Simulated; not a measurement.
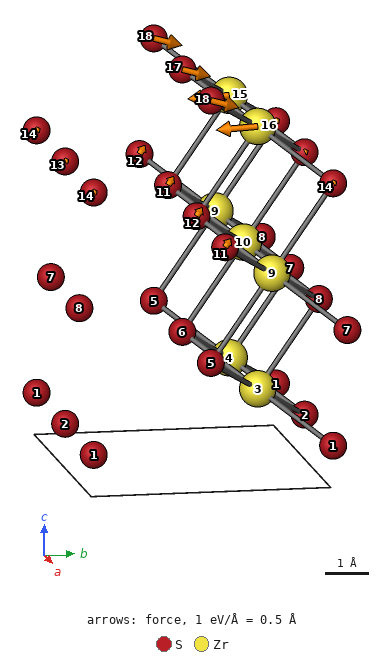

Starting geometry of a slab of composition ZrS₂ (cut from the P-3m1 phase) with the computed forces as orange arrows. Style: ball-and-stick. Shown: the cell of the calculation, outlined in the plane, without the vacuum (origin shifted), slightly off an axis.

Case: clean slab, lower half held. The slab is the (1 0 0) face of ZrS2. 8 atoms are held fixed.

These are results of an electronic-structure code, DFT PBE+D3(BJ), scalar-relativistic, plane waves, PAW, not measurements.

Input
```yaml
crystal:
  lattice:
    - [7.2700393847, 0.0, 0.0]
    - [0.0, 5.7227454464, 0.0]
    - [0.0, 0.0, 25.3947183916]
  atoms:
    - { symbol: S, position: [0.5, 0.2552453887, 0.3347152691] }
    - { symbol: S, position: [0.0, 0.2552453887, 0.3347152691] }
    - { symbol: Zr, position: [0.25, 0.0, 0.3760364518] }
    - { symbol: Zr, position: [0.75, 0.0, 0.3760364518] }
    - { symbol: S, position: [0.5, 0.7447546113, 0.4173576345] }
    - { symbol: S, position: [0.0, 0.7447546113, 0.4173576345] }
    - { symbol: S, position: [0.75, 0.2552453887, 0.4586788173] }
    - { symbol: S, position: [0.25, 0.2552453887, 0.4586788173] }
    - { symbol: Zr, position: [0.5, 0.0, 0.5] }
    - { symbol: Zr, position: [0.0, 0.0, 0.5] }
    - { symbol: S, position: [0.75, 0.7447546113, 0.5413211827] }
    - { symbol: S, position: [0.25, 0.7447546113, 0.5413211827] }
    - { symbol: S, position: [0.0, 0.2552453887, 0.5826423655] }
    - { symbol: S, position: [0.5, 0.2552453887, 0.5826423655] }
    - { symbol: Zr, position: [0.75, 0.0, 0.6239635482] }
    - { symbol: Zr, position: [0.25, 0.0, 0.6239635482] }
    - { symbol: S, position: [0.0, 0.7447546113, 0.6652847309] }
    - { symbol: S, position: [0.5, 0.7447546113, 0.6652847309] }
basis:
  ecutwfc: 420
kpoints:
  mp_grid: { grid: [4, 5, 1] }
hamiltonian:
  xc: pbe
  dispersion: d3bj
scf:
  occupations: { method: gaussian, width: 0.05 }
output:
  forces: true
  eigenvalues: true
  write_density: true
  write_potential: true
  elf: true
  volumetric_format: npy
relax:
  adjacent_minimum: "off"
  f_tol: 0.03
  max_steps: 70
  constraints: [{ sites: [0, 1, 2, 3, 4, 5, 6, 7] }]
efield:
  axis: 3
  dipole_correction: true
  ramp_width: 0.04
```

Run as
```bash
dft run input.yaml --threads 4 --pin off --max-ram 10240MiB --backend cpu --events-out ev --progress --plain --runs-dir out
```

### What follows when this structure is relaxed?

It isn't relaxed: the largest force vector, on Zr atoms, is 2.02 eV/Å. The final displacements follow the starting forces only in part (cosine between the two patterns 0.63). The largest moves, 0.33 Å, are those of S17 and S18. S17 goes at 46° to the normal (+c side). By element the largest moves are S 0.33 Å, Zr 0.29 Å. The cell stays as it was. Near-neighbour distances that change, for instance: Zr15–S17 2.557 → 2.443 Å, S11–Zr15 2.557 → 2.449 Å, S13–Zr15 2.557 → 2.624 Å, Zr10–S13 2.557 → 2.512 Å. Among the angles between lasting bonds that change: S13–Zr16–S18 180.0° → 162.4°, S12–Zr16–S17 90.6° → 105.6°, Zr15–S17–Zr16 90.6° → 96.1°. After 4 accepted moves (5 points after the start) the energy has fallen by 0.679 eV per cell of the calculation. The largest force component left free by the constraints goes from 2 to 0.016 eV/Å. The line search rejected the trial step at point 3 of the run, counted from 0. The run took 4.9 min on 4 threads of Intel(R) Xeon(R) Processor @ 2.50GHz (Skylake/Cascade Lake), on a shared host, peak memory 2.4 GiB.
